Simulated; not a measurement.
# Run report: Sr4Tl2CO9, field-gradient calculation (part 2 of 2)

Sr4Tl2CO9 (16 atoms in the cell); DFT, PBE, plane-wave PAW, default files, scalar-relativistic, no spin polarisation; cutoff 420 eV, 6×6×6 k-mesh, Fermi–Dirac smearing of 0.02 eV. The structure derives from a Materials Project entry.

Geometry of the input (Å; fractional positions):
```
-2.5649  9.5431  2.5416
2.5649  -9.5431  2.5416
2.5649  9.5431  -2.5416
Sr 0.1223  0.5110  0.6113
Sr 0.6389  0.5255  0.1134
Sr 0.8997  0.5110  0.3887
Sr 0.4122  0.5255  0.8866
Tl 0.2626  0.0100  0.2526
Tl 0.7575  0.0100  0.7474
C  0.0217  0.0217  0.0000
O  0.1575  0.0161  0.1415
O  0.8746  0.0161  0.8585
O  0.2570  0.5076  0.7495
O  0.7581  0.5076  0.2505
O  0.6440  0.0094  0.6346
O  0.3747  0.0094  0.3654
O  0.8925  0.1113  0.2188
O  0.8925  0.6737  0.7812
O  0.2772  0.2772  0.0000
```

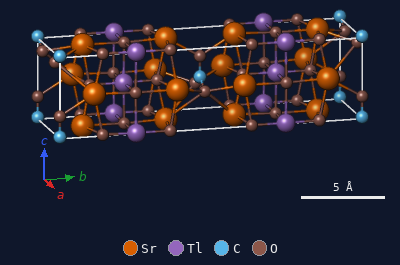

**Figure 1.** The input geometry (ball-and-stick view of the cell 2 times as large as that of the calculation, set on its symmetry axes, seen slightly off an axis).

## What the program printed, continued
```
--- PAW observables at the nuclei: V_zz in 10²¹ V/m², potentials from the cell's mean, atoms counted from 1 ---
  atom   1  Sr V_zz =    +3.433011   η = 0.8381   by run symmetry: allowed   C_q = +25.3180 MHz
            electrostatic potential = -5510.882713 V   contact ρ = 401064.726823 e/Å³
  atom   2  Sr V_zz =    -4.071279   η = 0.3544   by run symmetry: allowed   C_q = -30.0251 MHz
            electrostatic potential = -5510.921988 V   contact ρ = 401064.722466 e/Å³
  atom   3  Sr V_zz =    +3.433011   η = 0.8381   by run symmetry: allowed   C_q = +25.3180 MHz
            electrostatic potential = -5510.882713 V   contact ρ = 401064.726823 e/Å³
  atom   4  Sr V_zz =    -4.071279   η = 0.3544   by run symmetry: allowed   C_q = -30.0251 MHz
            electrostatic potential = -5510.921988 V   contact ρ = 401064.722466 e/Å³
  atom   5  Tl V_zz =   -43.232458   η = 0.0668   by run symmetry: allowed
            electrostatic potential = -17131.435443 V   contact ρ = 15282987.014891 e/Å³
  atom   6  Tl V_zz =   -43.232458   η = 0.0668   by run symmetry: allowed
            electrostatic potential = -17131.435443 V   contact ρ = 15282987.014891 e/Å³
  atom   7  C  V_zz =    +2.950744   η = 0.0542   by run symmetry: allowed
            electrostatic potential = -412.836103 V   contact ρ = 867.339252 e/Å³
  atom   8  O  V_zz =   +10.835495   η = 0.0325   by run symmetry: allowed   C_q = -6.7020 MHz
            electrostatic potential = -625.018625 V   contact ρ = 2158.632435 e/Å³
  atom   9  O  V_zz =   +10.835495   η = 0.0325   by run symmetry: allowed   C_q = -6.7020 MHz
            electrostatic potential = -625.018625 V   contact ρ = 2158.632435 e/Å³
  atom  10  O  V_zz =    -7.375276   η = 0.0506   by run symmetry: allowed   C_q = +4.5618 MHz
            electrostatic potential = -625.199674 V   contact ρ = 2159.931018 e/Å³
  atom  11  O  V_zz =    -7.375276   η = 0.0506   by run symmetry: allowed   C_q = +4.5618 MHz
            electrostatic potential = -625.199674 V   contact ρ = 2159.931018 e/Å³
  atom  12  O  V_zz =   +10.906881   η = 0.0230   by run symmetry: allowed   C_q = -6.7461 MHz
            electrostatic potential = -624.886198 V   contact ρ = 2158.573065 e/Å³
  atom  13  O  V_zz =   +10.906881   η = 0.0230   by run symmetry: allowed   C_q = -6.7461 MHz
            electrostatic potential = -624.886198 V   contact ρ = 2158.573065 e/Å³
  atom  14  O  V_zz =   -11.733265   η = 0.9329   by run symmetry: allowed   C_q = +7.2573 MHz
            electrostatic potential = -624.183343 V   contact ρ = 2156.864721 e/Å³
  atom  15  O  V_zz =   -11.733265   η = 0.9329   by run symmetry: allowed   C_q = +7.2573 MHz
            electrostatic potential = -624.183343 V   contact ρ = 2156.864721 e/Å³
  atom  16  O  V_zz =   +11.658995   η = 0.9553   by run symmetry: allowed   C_q = -7.2113 MHz
            electrostatic potential = -624.121826 V   contact ρ = 2156.599050 e/Å³
--- Band table (eV; the first three rows and the last of 46) ---
  k-point 0: bands = ["-25.4606", "-25.4546", "-25.3607", "-25.3576", "-14.6974", "-11.6530", "-11.5062", "-9.4256", "-9.1528", "-8.9186", "-8.7852", "-8.6623", "-8.6509", "-7.8118", "-7.8033", "-7.7703", "-7.7607", "-7.4366", "-7.4315", "-7.3191", "-7.3128", "-7.2992", "-7.2937", "-7.0995", "-7.0268", "-2.6361", "-2.5065", "-2.5005", "-2.3870", "-2.3833", "-2.2343", "-2.1808", "-2.1566", "-2.1196", "-1.8754", "-0.7009", "0.9443", "1.1434", "1.5225", "3.0002", "3.8115", "4.2120", "4.2205", "4.6850", "5.0427", "5.0594", "5.1196", "5.1793", "5.2510", "5.6603", "5.7005", "6.2180", "6.2466", "6.3934", "6.3973", "6.4136", "6.4651", "6.5623", "6.5956", "6.6362", "6.6518", "6.7479", "8.6503", "9.7308", "11.7116", "11.8187", "12.3434", "12.6653", "13.1963", "13.7478", "13.7742", "13.8836", "13.9883", "14.3331", "14.9628", "15.7507", "15.7511", "15.8013"]
  k-point 1: bands = ["-25.4542", "-25.4485", "-25.3664", "-25.3631", "-14.6923", "-11.6503", "-11.5291", "-9.4540", "-9.2752", "-9.0107", "-8.9367", "-8.6784", "-8.6562", "-7.7769", "-7.7486", "-7.6226", "-7.5354", "-7.5034", "-7.4273", "-7.3568", "-7.3292", "-7.2497", "-7.1223", "-7.0401", "-7.0311", "-2.6087", "-2.5031", "-2.4924", "-2.4001", "-2.3917", "-2.2805", "-2.1956", "-2.1625", "-2.1523", "-1.9571", "-0.6341", "0.9699", "1.1302", "1.4760", "2.8089", "3.1569", "4.3178", "4.6979", "4.9918", "5.0405", "5.0813", "5.0893", "5.1053", "5.2747", "5.5704", "5.8416", "6.0911", "6.2158", "6.2497", "6.3848", "6.4140", "6.4155", "6.5282", "6.5794", "6.6114", "6.6264", "6.6795", "8.9053", "9.8745", "11.9881", "12.1095", "12.4052", "12.7929", "13.4211", "13.6709", "13.7759", "13.8680", "14.0451", "14.4690", "14.9748", "15.2999", "15.4777", "15.6582"]
  k-point 2: bands = ["-25.4379", "-25.4328", "-25.3815", "-25.3777", "-14.6820", "-11.6411", "-11.5773", "-9.5256", "-9.4644", "-9.1741", "-9.1496", "-8.6854", "-8.6482", "-7.6929", "-7.6733", "-7.5168", "-7.4517", "-7.4317", "-7.4083", "-7.2851", "-7.2006", "-7.1310", "-7.0345", "-6.9497", "-6.9150", "-2.5309", "-2.4900", "-2.4698", "-2.4323", "-2.4144", "-2.3756", "-2.2869", "-2.2718", "-2.1317", "-2.0691", "-0.4900", "1.0432", "1.1137", "1.3603", "2.5380", "2.6806", "4.5970", "4.8066", "4.8477", "4.9145", "4.9756", "5.0675", "5.2849", "5.3418", "5.4855", "5.5955", "5.8717", "6.0126", "6.2652", "6.3818", "6.3981", "6.4591", "6.5356", "6.5512", "6.5716", "6.7057", "7.0164", "9.5069", "10.2048", "12.3449", "12.8782", "12.9072", "13.1292", "13.4624", "13.8125", "13.8921", "14.0237", "14.1847", "14.6251", "14.7436", "14.8625", "15.0403", "15.1627"]
  k-point 45: bands = ["-25.4599", "-25.4554", "-25.3612", "-25.3571", "-14.6973", "-11.6535", "-11.5062", "-9.4190", "-9.1476", "-8.9255", "-8.7853", "-8.6695", "-8.6641", "-7.8145", "-7.8051", "-7.7593", "-7.7579", "-7.4164", "-7.4135", "-7.3122", "-7.3116", "-7.2958", "-7.2949", "-7.1086", "-7.0592", "-2.6361", "-2.5067", "-2.5007", "-2.3871", "-2.3835", "-2.2346", "-2.1709", "-2.1679", "-2.1196", "-1.8754", "-0.7098", "0.9567", "1.1414", "1.5221", "3.0981", "3.7337", "4.2255", "4.2267", "4.5410", "5.0021", "5.1052", "5.2005", "5.2144", "5.2647", "5.6572", "5.7044", "6.2224", "6.2435", "6.3340", "6.3833", "6.4099", "6.4128", "6.5311", "6.5909", "6.6438", "6.6505", "6.7647", "8.9544", "9.6560", "11.7018", "11.8281", "12.1468", "12.1991", "13.5521", "13.6571", "14.0843", "14.0923", "14.1260", "14.3716", "15.1931", "15.3285", "15.3501", "15.6395"]
--- Löwdin populations: 16 sites ---
  site symbol       q [e]
     0     Sr      8.2460
     1     Sr      8.2446
     2     Sr      8.2460
     3     Sr      8.2446
     4     Tl     12.2947
     5     Tl     12.2947
     6      C      3.3354
     7      O      7.0209
     8      O      7.0209
     9      O      6.8539
    10      O      6.8539
    11      O      7.0377
    12      O      7.0377
    13      O      6.6722
    14      O      6.6722
    15      O      6.6887
  spilling = 0.009968 (of n_electrons = 124.000000)
```

## File populations.tsv
```
# site	symbol	l	j	q
# orbitals = lowdin
# n_electrons = 124.000000
# spilling = 0.009968
0	Sr	0_4S	-	1.949065
0	Sr	0_5S	-	0.323003
0	Sr	1_4P	-	5.973922
1	Sr	0_4S	-	1.947954
1	Sr	0_5S	-	0.323551
1	Sr	1_4P	-	5.973076
2	Sr	0_4S	-	1.949065
2	Sr	0_5S	-	0.323003
2	Sr	1_4P	-	5.973922
3	Sr	0_4S	-	1.947954
3	Sr	0_5S	-	0.323551
3	Sr	1_4P	-	5.973076
4	Tl	0_6S	-	1.071844
4	Tl	1_6P	-	1.269069
4	Tl	2_5D	-	9.953739
5	Tl	0_6S	-	1.071844
5	Tl	1_6P	-	1.269069
5	Tl	2_5D	-	9.953739
6	C	0_2S	-	0.824043
6	C	1_2P	-	2.511367
7	O	0_2S	-	1.833074
7	O	1_2P	-	5.187825
8	O	0_2S	-	1.833074
8	O	1_2P	-	5.187825
9	O	0_2S	-	1.831593
9	O	1_2P	-	5.022348
10	O	0_2S	-	1.831593
10	O	1_2P	-	5.022348
11	O	0_2S	-	1.835655
11	O	1_2P	-	5.201996
12	O	0_2S	-	1.835655
12	O	1_2P	-	5.201996
13	O	0_2S	-	1.696697
13	O	1_2P	-	4.975473
14	O	0_2S	-	1.696697
14	O	1_2P	-	4.975473
15	O	0_2S	-	1.689676
15	O	1_2P	-	4.999058
```

## File rho_z.tsv
```
# z_ang	rho[e/angstrom^3]
# format = dft-planar-average/11
# lattice	-2.564938500	9.543098000	2.541635500
# lattice	2.564938500	-9.543098000	2.541635500
# lattice	2.564938500	9.543098000	-2.541635500
# sites	16
# site	38	2.564938500	2.125066606	0.055964272
# site	38	0.000000000	2.163821127	2.671436825
# site	38	0.000000000	7.418031394	2.597599772
# site	38	2.564938500	7.379276873	0.129801325
# site	81	0.000000000	4.820524179	0.050959792
# site	81	0.000000000	14.265671821	0.050959792
# site	6	0.000000000	0.000000000	0.110317147
# site	8	-0.000000000	2.699771053	0.081629707
# site	8	0.000000000	16.386424947	0.081629707
# site	8	2.564938500	4.761547833	0.038399029
# site	8	0.000000000	4.781550167	2.580034529
# site	8	0.000000000	12.112777542	0.047673457
# site	8	-0.000000000	6.973418458	0.047673457
# site	8	-1.442521412	9.543098000	1.995107618
# site	8	1.442521412	9.543098000	1.995107618
# site	8	0.000000000	0.000000000	1.409118304
0.000000	4.420908e-1
0.283428	4.439139e-1
0.566856	4.499628e-1
0.850284	4.644061e-1
1.133712	4.957787e-1
1.417140	5.481915e-1
1.700568	6.118872e-1
1.983996	6.666769e-1
2.267424	6.943524e-1
2.550852	6.881865e-1
2.834280	6.523516e-1
3.117708	5.955486e-1
3.401136	5.280355e-1
3.684564	4.599808e-1
3.967992	3.981826e-1
4.251420	3.447940e-1
4.534848	3.014412e-1
4.818276	2.729107e-1
5.101704	2.631434e-1
5.385132	2.729107e-1
5.668560	3.014412e-1
5.951988	3.447940e-1
6.235416	3.981826e-1
6.518844	4.599808e-1
6.802272	5.280355e-1
7.085700	5.955486e-1
7.369128	6.523516e-1
7.652556	6.881865e-1
7.935984	6.943524e-1
8.219412	6.666769e-1
8.502840	6.118872e-1
8.786268	5.481915e-1
9.069696	4.957787e-1
9.353124	4.644061e-1
9.636552	4.499628e-1
9.919980	4.439139e-1
```

## File v_z.tsv
```
# z_ang	v_es[eV]	v_tot[eV]
# format = dft-planar-average/11
# xc	pbe
# density_cutoff_ev	1680
# datasets	Sr=:simpson_from_first_knot:soft	Tl=:simpson_from_first_knot:soft	C=:simpson_from_first_knot:soft	O=:simpson_from_first_knot:soft
# lattice	-2.564938500	9.543098000	2.541635500
# lattice	2.564938500	-9.543098000	2.541635500
# lattice	2.564938500	9.543098000	-2.541635500
# sites	16
# site	38	2.564938500	2.125066606	0.055964272
# site	38	0.000000000	2.163821127	2.671436825
# site	38	0.000000000	7.418031394	2.597599772
# site	38	2.564938500	7.379276873	0.129801325
# site	81	0.000000000	4.820524179	0.050959792
# site	81	0.000000000	14.265671821	0.050959792
# site	6	0.000000000	0.000000000	0.110317147
# site	8	-0.000000000	2.699771053	0.081629707
# site	8	0.000000000	16.386424947	0.081629707
# site	8	2.564938500	4.761547833	0.038399029
# site	8	0.000000000	4.781550167	2.580034529
# site	8	0.000000000	12.112777542	0.047673457
# site	8	-0.000000000	6.973418458	0.047673457
# site	8	-1.442521412	9.543098000	1.995107618
# site	8	1.442521412	9.543098000	1.995107618
# site	8	0.000000000	0.000000000	1.409118304
0.000000	3.330719e0	-6.520237e0
0.283428	3.137957e0	-6.763567e0
0.566856	2.780753e0	-7.234345e0
0.850284	2.362016e0	-7.814340e0
1.133712	1.912362e0	-8.493601e0
1.417140	1.539700e0	-9.060253e0
1.700568	1.388530e0	-9.407932e0
1.983996	1.640423e0	-9.346666e0
2.267424	2.122561e0	-8.942619e0
2.550852	2.463843e0	-8.564283e0
2.834280	2.531929e0	-8.293259e0
3.117708	2.373628e0	-8.119985e0
3.401136	2.319329e0	-7.721338e0
3.684564	2.606620e0	-6.977226e0
3.967992	3.191253e0	-5.969041e0
4.251420	4.045223e0	-4.708690e0
4.534848	5.022133e0	-3.429094e0
4.818276	5.860776e0	-2.373302e0
5.101704	6.228035e0	-1.917844e0
5.385132	5.860776e0	-2.373302e0
5.668560	5.022133e0	-3.429094e0
5.951988	4.045223e0	-4.708690e0
6.235416	3.191253e0	-5.969041e0
6.518844	2.606620e0	-6.977226e0
6.802272	2.319329e0	-7.721338e0
7.085700	2.373628e0	-8.119985e0
7.369128	2.531929e0	-8.293259e0
7.652556	2.463843e0	-8.564283e0
7.935984	2.122561e0	-8.942619e0
8.219412	1.640423e0	-9.346666e0
8.502840	1.388530e0	-9.407932e0
8.786268	1.539700e0	-9.060253e0
9.069696	1.912362e0	-8.493601e0
9.353124	2.362016e0	-7.814340e0
9.636552	2.780753e0	-7.234345e0
9.919980	3.137957e0	-6.763567e0
```

## Key numbers

- outcome: converged
- space group (tolerance 0.01 Å): Imm2 (44)
- electrons treated: 124
- free energy: −42432.4852 eV
- Fermi energy: 8.000 eV
- gap on the k-point mesh: 1.34 eV
- pressure: −0.62 GPa
- field gradient V_zz (10²¹ V/m²): Sr 3.43, Sr −4.07, Sr 3.43, Sr −4.07, Tl −43.23, Tl −43.23, C 2.95, O 10.84 (the first 8 of 16 sites)
- largest force (length of the vector): 0.251 eV/Å
- hardware: 1 thread of Arm Neoverse V1, 24 GiB of memory available, shared host
- wall time: 2.8 min
- peak memory: 0.86 GiB

## Notes

Warnings of the run: the field gradients leave out spin–orbit coupling. Spin–orbit coupling is left out, which matters for Tl.
